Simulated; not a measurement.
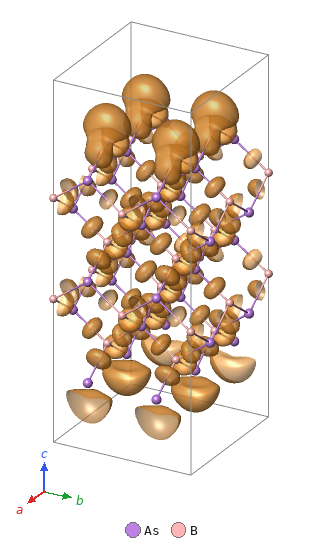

Figure 1: BAs (slab). Isosurface of the ELF at 0.75 (orange), seen at an oblique angle. Core shells and regions of very low density are left out. Sticks mark near contacts.

Not relaxed (largest force 1.4 eV/Å).

All numbers below come from an electronic-structure code, DFT PBE, scalar-relativistic, plane waves, PAW.

In a PAW calculation such maps are meaningful between the atoms, not at the nuclei.

Where are the electrons localised?

The ELF exceeds this value in 16 regions between bonded As–B atoms, one region on B in which the atom's valence shell and bonds are merged and one lobe on As, pointing away from the bonds (lone pairs), counted in one cell of 10 atoms. Counts are for one cell; the picture repeats the cell along the surface.

Values along some short contacts:
B–As (2.08 Å): the ELF peaks at about 0.90 between the atoms.

Timing: the PBE single point behind this (10 atoms in its input) took 1.7 min of wall time on one thread of Intel Xeon at 2.5 GHz (Skylake/Cascade Lake), with a peak memory of 0.63 GiB. The host was shared, so the time is rough. The program was a development build.
